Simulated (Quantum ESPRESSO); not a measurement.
# Electronic-structure run, with input and output: PtS$_{2}$ (part 2 of 2)

PtS$_{2}$ (P-1, 3 atoms in the cell); Kohn-Sham DFT of a periodic cell, vdW-DF3-opt2, DFT+U, GBRV 1.5 PBE, no spin polarisation (Quantum ESPRESSO 7.5); cutoff 612.26 eV, 8×8×4 k-mesh, fixed occupations. The structure derives from an entry of the Crystallography Open Database.

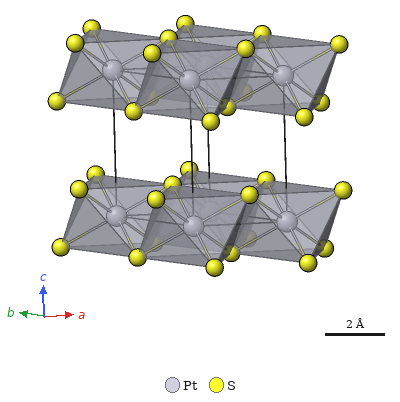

The structure (polyhedral view of the cell of the calculation, seen at an oblique angle; polyhedra are completed across the faces of the cell).

**Log, continued**
```
     =================== HUBBARD OCCUPATIONS ===================
     ------------------------ ATOM    1 ------------------------
     Tr[ns(  1)] =   9.31267
     eigenvalues:
       0.847  0.852  0.985  0.986  0.987
     eigenvectors (columns):
       0.020 -0.007  0.760 -0.247 -0.601
       0.729  0.212 -0.433 -0.191 -0.447
      -0.197  0.768  0.031 -0.555  0.252
      -0.175  0.584 -0.004  0.727 -0.315
       0.631  0.156  0.484  0.257  0.526
     occupation matrix ns (before diag.):
       0.986 -0.001  0.001  0.001 -0.002
      -0.001  0.906 -0.002  0.001 -0.068
       0.001 -0.002  0.902 -0.065  0.001
       0.001  0.001 -0.065  0.936  0.003
      -0.002 -0.068  0.001  0.003  0.927

     Number of occupied Hubbard levels =    9.3127

     Number of k-points >= 100: set verbosity='high' to print the bands.

     highest occupied, lowest unoccupied level (ev):    10.5072   11.0731

!    total energy              =    -258.77587304 Ry
     estimated scf accuracy    <          4.3E-10 Ry

     The total energy is the sum of the following terms:
     one-electron contribution =    -100.18036611 Ry
     hartree contribution      =      65.31340386 Ry
     xc contribution           =     -73.85761738 Ry
     ewald contribution        =    -150.14974754 Ry
     Hubbard energy            =       0.09845413 Ry

     convergence has been achieved in  12 iterations

     negative rho (up, down):  1.755E-01 0.000E+00

     Forces acting on atoms (cartesian axes, Ry/au):

     atom    1 type  1   force =     0.00000016    0.00000018    0.00000029
     atom    2 type  2   force =    -0.03025691    0.02578699   -0.05293352
     atom    3 type  2   force =     0.03025675   -0.02578717    0.05293323

     Total force =     0.093620     Total SCF correction =     0.000033

     Computing stress (Cartesian axis) and pressure

     negative rho (up, down):  1.755E-01 0.000E+00
          total   stress  (Ry/bohr**3)                   (kbar)     P=       96.47
   0.00110147  -0.00036471   0.00038281          162.03      -53.65       56.31
  -0.00036471   0.00033539  -0.00033715          -53.65       49.34      -49.60
   0.00038281  -0.00033715   0.00053054           56.31      -49.60       78.05

=------------------------------------------------------------------------------=
   JOB DONE.
=------------------------------------------------------------------------------=
```

**File pp_density.out**
```
This program is part of the open-source Quantum ESPRESSO suite
     for quantum simulation of materials; please cite
         "P. Giannozzi et al., J. Phys.:Condens. Matter 21 395502 (2009);
         "P. Giannozzi et al., J. Phys.:Condens. Matter 29 465901 (2017);
         "P. Giannozzi et al., J. Chem. Phys. 152 154105 (2020);
          URL
     in publications or presentations arising from this work. More details at

     ./tmp/pwscf.save/

     IMPORTANT: XC functional enforced from input :
     Exchange-correlation= VDW-DF3-OPT2
                           (   1   4  46   0   4   0   0)
     Any further DFT definition will be discarded
     Please, verify this is what you really want

     G-vector sticks info
     --------------------
     sticks:   dense  smooth     PW     G-vecs:    dense   smooth      PW
     Sum        1103     551    179                42651    15079    2821

     Using Slab Decomposition

     Check: negative core charge=   -0.000001

     negative rho (up, down):  1.755E-01 0.000E+00

     %%%%%%%%%%%%%%%%%%%%%%%%%%%%%%%%%%%%%%%%%%%%%%%%%%%%%%%%%%%%%%%%%%%%%%%%
     %                                                                      %
     % You are using vdW-DF, which was implemented by the Thonhauser group. %
     % Please cite the following two papers that made this development      %
     % possible and the two reviews that describe the various versions:     %
     %                                                                      %
     %   T. Thonhauser et al., PRL 115, 136402 (2015).                      %
     %   T. Thonhauser et al., PRB 76, 125112 (2007).                       %
     %   K. Berland et al., Rep. Prog. Phys. 78, 066501 (2015).             %
     %   D.C. Langreth et al., J. Phys.: Condens. Matter 21, 084203 (2009). %
     %                                                                      %
     % If you are calculating stress with vdW-DF, please also cite:         %
     %                                                                      %
     %   R. Sabatini et al., J. Phys.: Condens. Matter 24, 424209 (2012).   %
     %                                                                      %
     %%%%%%%%%%%%%%%%%%%%%%%%%%%%%%%%%%%%%%%%%%%%%%%%%%%%%%%%%%%%%%%%%%%%%%%%

     %%%%%%%%%%%%%%%%%%%%%%%%%%%%%%%%%%%%%%%%%%%%%%%%%%%%%%%%%%%%%%%%%%%%%%%%
     %                                                                      %
     %  vdW-DF NEWS:                                                        %
     %                                                                      %
     %  * vdW-DF3 is now available. DOI: 10.1021/acs.jctc.0c00471           %
     %    use with input_dft = 'vdW-DF3-opt1' or 'vdW-DF3-opt2'             %
     %                                                                      %
     %  * Unscreened and range-separated hybrid vdW-DF-cx functionals       %
     %    DOI: 10.1063/1.4986522 and 10.1088/1361-648X/ac2ad2               %
     %    use with input_dft = 'vdW-DF-cx0'    and 'vdW-DF-ahcx'            %
     %  * Unscreened and range-separated hybrid vdW-DF2-b86r functionals    %
     %    DOI: 10.1063/1.4986522 and DOI: 10.1103/PhysRevX.12.041003        %
     %    use with input_dft = 'vdW-DF2-br0' and 'vdW-DF2-ahbr'             %
     %                                                                      %
     %%%%%%%%%%%%%%%%%%%%%%%%%%%%%%%%%%%%%%%%%%%%%%%%%%%%%%%%%%%%%%%%%%%%%%%%

     Calling punch_plot, plot_num =   0
     Writing data to file  density.dat
     Reading data from file  density.dat

     Writing data to be plotted to file density.cube
     Plot Type: 3D                     Output format: Gaussian cube

=------------------------------------------------------------------------------=
   JOB DONE.
=------------------------------------------------------------------------------=
```

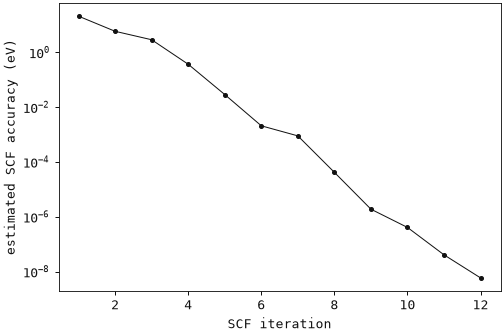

Convergence of the self-consistent field: estimated SCF accuracy against the iteration. The field takes 12 iterations in all.

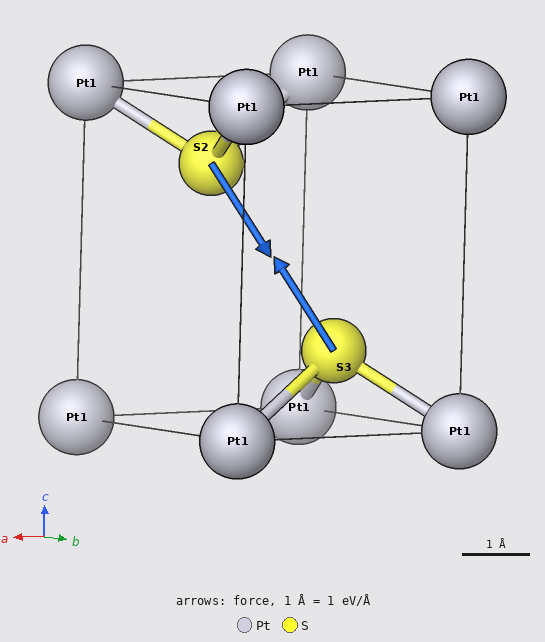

Forces on the atoms as blue arrows (ball-and-stick view of the cell of the calculation, seen at an oblique angle; atoms are numbered from 1 in the order of the input). The largest act on S2, S3 (1.70 eV/Å). The geometry is not a stationary point of this energy.

This output came from the following input.

**The input**
```
&CONTROL
  calculation = 'scf'
  prefix = 'pwscf'
  outdir = './tmp'
  pseudo_dir = './pseudo'
  tprnfor = .true.
  tstress = .true.
  disk_io = 'low'
/
&SYSTEM
  ibrav = 0
  nat = 3
  ntyp = 2
  ecutwfc = 45
  ecutrho = 360
  nbnd = 24
  input_dft = 'vdw-df3-opt2'
  occupations = 'fixed'
  starting_ns_eigenvalue(1,1,1) = 1
  starting_ns_eigenvalue(2,1,1) = 1
  starting_ns_eigenvalue(3,1,1) = 1
  starting_ns_eigenvalue(4,1,1) = 1
  starting_ns_eigenvalue(5,1,1) = 0
  nosym = .true.
/
&ELECTRONS
  conv_thr = 6d-10
  electron_maxstep = 120
  mixing_beta = 0.3
  startingwfc = 'random'
  mixing_ndim = 16
/
ATOMIC_SPECIES
Pt   195.0840 pt_pbe_v1.4.uspp.F.UPF
S     32.0600 s_pbe_v1.4.uspp.F.UPF
CELL_PARAMETERS angstrom
   3.4539260000    0.0500620000   -0.0502620000
  -1.6836080000    3.0986290000    0.0541100000
  -0.0714770000    0.0475870000    5.0802850000
ATOMIC_POSITIONS crystal
Pt     0.0000000000    0.0000000000    0.0000000000
S      0.6666666667    0.3333333333    0.7730000000
S      0.3333333333    0.6666666667    0.2270000000
K_POINTS automatic
8 8 4 0 0 0
HUBBARD {atomic}
U Pt-5d 4.5
```

**File pp_density.in**
```
&INPUTPP
  prefix = 'pwscf'
  outdir = './tmp'
  filplot = 'density.dat'
  plot_num = 0
/
&PLOT
  nfile = 1
  filepp(1) = 'density.dat'
  iflag = 3
  output_format = 6
  fileout = 'density.cube'
/
```

**File pp_potential.in**
```
&INPUTPP
  prefix = 'pwscf'
  outdir = './tmp'
  filplot = 'potential.dat'
  plot_num = 11
/
&PLOT
  nfile = 1
  filepp(1) = 'potential.dat'
  iflag = 3
  output_format = 6
  fileout = 'potential.cube'
/
```

**File bands.in**
```
&CONTROL
  calculation = 'bands'
  prefix = 'pwscf'
  outdir = './tmp'
  pseudo_dir = './pseudo'
  disk_io = 'low'
  verbosity = 'high'
/
&SYSTEM
  ibrav = 0
  nat = 3
  ntyp = 2
  ecutwfc = 45
  ecutrho = 360
  nbnd = 24
  input_dft = 'vdw-df3-opt2'
  occupations = 'fixed'
  starting_ns_eigenvalue(1,1,1) = 1
  starting_ns_eigenvalue(2,1,1) = 1
  starting_ns_eigenvalue(3,1,1) = 1
  starting_ns_eigenvalue(4,1,1) = 1
  starting_ns_eigenvalue(5,1,1) = 0
  nosym = .true.
/
&ELECTRONS
  conv_thr = 1d-08
  electron_maxstep = 120
  mixing_beta = 0.3
  startingwfc = 'random'
  mixing_ndim = 16
  diago_full_acc = .true.
/
ATOMIC_SPECIES
Pt   195.0840 pt_pbe_v1.4.uspp.F.UPF
S     32.0600 s_pbe_v1.4.uspp.F.UPF
CELL_PARAMETERS angstrom
   3.4539260000    0.0500620000   -0.0502620000
  -1.6836080000    3.0986290000    0.0541100000
  -0.0714770000    0.0475870000    5.0802850000
ATOMIC_POSITIONS crystal
Pt     0.0000000000    0.0000000000    0.0000000000
S      0.6666666667    0.3333333333    0.7730000000
S      0.3333333333    0.6666666667    0.2270000000
K_POINTS crystal
60
-0.5000000000  0.0000000000  0.0000000000 1
-0.4285714286  0.0000000000  0.0000000000 1
-0.3571428571  0.0000000000  0.0000000000 1
-0.2857142857  0.0000000000  0.0000000000 1
-0.2142857143  0.0000000000  0.0000000000 1
-0.1428571429  0.0000000000  0.0000000000 1
-0.0714285714  0.0000000000  0.0000000000 1
 0.0000000000  0.0000000000  0.0000000000 1
 0.0000000000  0.0000000000  0.1250000000 1
 0.0000000000  0.0000000000  0.2500000000 1
 0.0000000000  0.0000000000  0.3750000000 1
 0.0000000000  0.0000000000  0.5000000000 1
-0.5000000000  0.0000000000  0.5000000000 1
-0.4444444444  0.0000000000  0.4444444444 1
-0.3888888889  0.0000000000  0.3888888889 1
-0.3333333333  0.0000000000  0.3333333333 1
-0.2777777778  0.0000000000  0.2777777778 1
-0.2222222222  0.0000000000  0.2222222222 1
-0.1666666667  0.0000000000  0.1666666667 1
-0.1111111111  0.0000000000  0.1111111111 1
-0.0555555556  0.0000000000  0.0555555556 1
 0.0000000000  0.0000000000  0.0000000000 1
 0.0000000000  0.0625000000  0.0000000000 1
 0.0000000000  0.1250000000  0.0000000000 1
 0.0000000000  0.1875000000  0.0000000000 1
 0.0000000000  0.2500000000  0.0000000000 1
 0.0000000000  0.3125000000  0.0000000000 1
 0.0000000000  0.3750000000  0.0000000000 1
 0.0000000000  0.4375000000  0.0000000000 1
 0.0000000000  0.5000000000  0.0000000000 1
-0.5000000000  0.5000000000  0.0000000000 1
-0.4375000000  0.4375000000  0.0000000000 1
-0.3750000000  0.3750000000  0.0000000000 1
-0.3125000000  0.3125000000  0.0000000000 1
-0.2500000000  0.2500000000  0.0000000000 1
-0.1875000000  0.1875000000  0.0000000000 1
-0.1250000000  0.1250000000  0.0000000000 1
-0.0625000000  0.0625000000  0.0000000000 1
 0.0000000000  0.0000000000  0.0000000000 1
 0.0000000000  0.0500000000  0.0500000000 1
 0.0000000000  0.1000000000  0.1000000000 1
 0.0000000000  0.1500000000  0.1500000000 1
 0.0000000000  0.2000000000  0.2000000000 1
 0.0000000000  0.2500000000  0.2500000000 1
 0.0000000000  0.3000000000  0.3000000000 1
 0.0000000000  0.3500000000  0.3500000000 1
 0.0000000000  0.4000000000  0.4000000000 1
 0.0000000000  0.4500000000  0.4500000000 1
 0.0000000000  0.5000000000  0.5000000000 1
-0.5000000000  0.5000000000  0.5000000000 1
-0.4500000000  0.4500000000  0.4500000000 1
-0.4000000000  0.4000000000  0.4000000000 1
-0.3500000000  0.3500000000  0.3500000000 1
-0.3000000000  0.3000000000  0.3000000000 1
-0.2500000000  0.2500000000  0.2500000000 1
-0.2000000000  0.2000000000  0.2000000000 1
-0.1500000000  0.1500000000  0.1500000000 1
-0.1000000000  0.1000000000  0.1000000000 1
-0.0500000000  0.0500000000  0.0500000000 1
 0.0000000000  0.0000000000  0.0000000000 1
HUBBARD {atomic}
U Pt-5d 4.5
```

Command:
```bash
OMP_NUM_THREADS=1 pw.x -in pw.in > pw.out
OMP_NUM_THREADS=1 pp.x -in pp_density.in > pp_density.out
OMP_NUM_THREADS=1 pp.x -in pp_potential.in > pp_potential.out
OMP_NUM_THREADS=1 pw.x -in bands.in > bands.out
```

**Summary**

```csv
quantity,value
outcome,converged
space group (tolerance 0.01 Å),P-1 (2)
electrons treated,28
free energy,−3520.8251 eV
gap on the k-point mesh,0.57 eV
gap on the band path,0.45 eV
pressure,9.65 GPa
largest force (length of the vector),1.702 eV/Å
hardware,"1 thread of Intel Xeon (Granite Rapids), 64 GiB of memory available, shared host"
wall time,5.7 min
peak memory,0.3 GiB
```

**Notes**

Settings noted for this run: startingwfc set to random; mixing_ndim set to 16. Also noted for this run: potentials made for another functional; eigenvalues not converged. Notes on the run: negative rho. Points of doubt noted for this run: potentials made for another functional. Spin–orbit coupling is left out, which matters for Pt.
